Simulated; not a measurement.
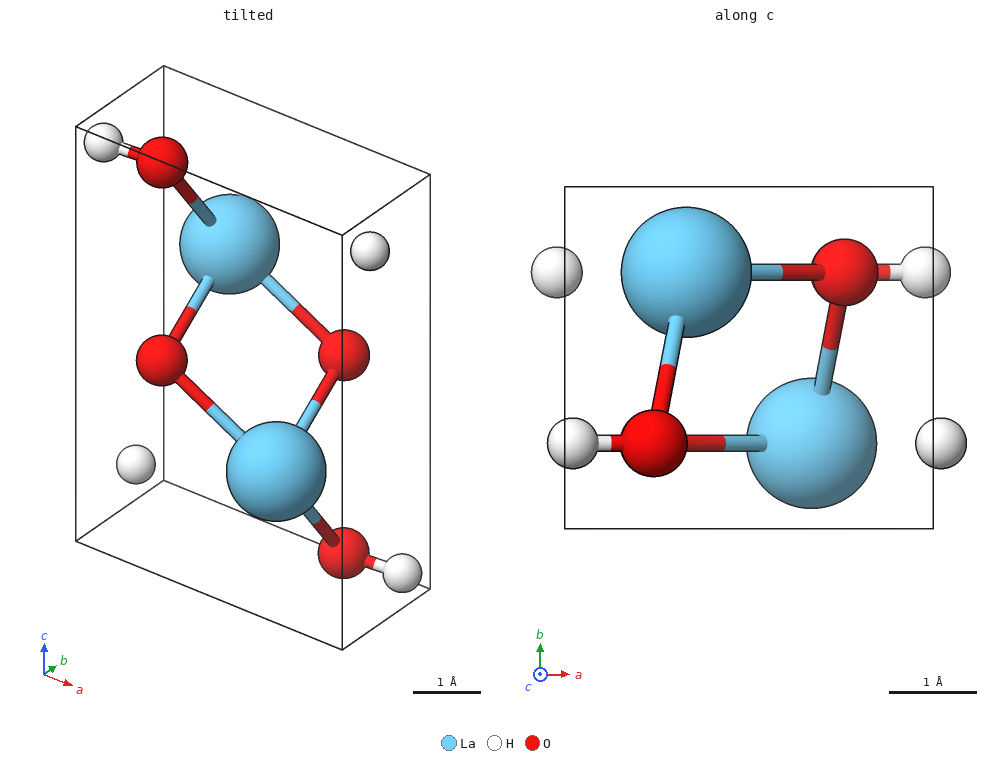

A ball-and-stick rendering, viewed slightly off an axis and along the c axis. The conventional unit cell is outlined; an atom on or near a face, edge or corner is repeated at each equivalent position.

LaHO$_{2}$, space group P2_1/m (No. 11), a = 4.448 Å, b = 3.943 Å, c = 6.425 Å, α = 90.00°, β = 107.32°, γ = 90.00°. Provenance: a structure listed in the Materials Project. Earlier steps of the study, as a rule a relaxation of our own, may have changed the cell and positions, so they can lie some per cent off the listed ones. A calculation with the program used it as input.

This one geometry was computed with an electronic-structure code (DFT, plane waves, PAW) at five levels of theory: PBE, r2SCAN, PBE0, HSE06 and PBE with spin-orbit coupling. It was relaxed beforehand with r2SCAN.

Which level gives the highest pressure at this volume, and what does that say about its equilibrium volume?

Highest: PBE (1.6 GPa) and PBE with spin-orbit coupling (1.6 GPa), which points to the largest equilibrium volume. Lowest, with the smallest volume: PBE0 (-0.8 GPa) and HSE06 (-0.8 GPa). Levels within 0.5 GPa of each other can't be told apart.

How does the band gap change with the level of theory?

PBE with spin-orbit coupling: a gap of 3.94 eV, indirect; PBE: a gap of 3.94 eV, indirect; r2SCAN: a gap of 4.40 eV, indirect; HSE06: a gap of 5.43 eV, indirect; PBE0: a gap of 6.16 eV, indirect.

Collect the results in a table.

| level | cutoff (eV) | k-mesh of the run's cell | gap (eV) | pressure (GPa) |
| --- | --- | --- | --- | --- |
| PBE | 420 | 6×6×4 | 3.94 | 1.6 |
| r2SCAN | 500 | 6×6×4 | 4.40 | 0.0 |
| PBE0 | 420 | 4×4×2 | 6.16 | -0.8 |
| HSE06 | 420 | 4×4×2 | 5.43 | -0.8 |
| PBE with spin-orbit coupling | 420 | 6×6×4 | 3.94 | 1.6 |

Gaps are taken on the k-mesh or band path of each run.

Time and hardware: 5 timed runs behind this (inputs of 8 atoms) took 9.7 s to 2 min of wall time each (median 58 s), on 4 threads of Arm Neoverse N1. For example: PBE band structure, 9.7 s; r2SCAN single point, 19 s; HSE06 single point, 1.9 min; PBE0 single point, 2 min. Launch command: `dft run input.yaml --threads 4 --pin off --max-ram 5529MiB --backend cpu --events-out ev --progress --plain --runs-dir out`. The times give a sense of scale, and aren't a controlled comparison. The hosts were shared with other jobs. The program was a development build.
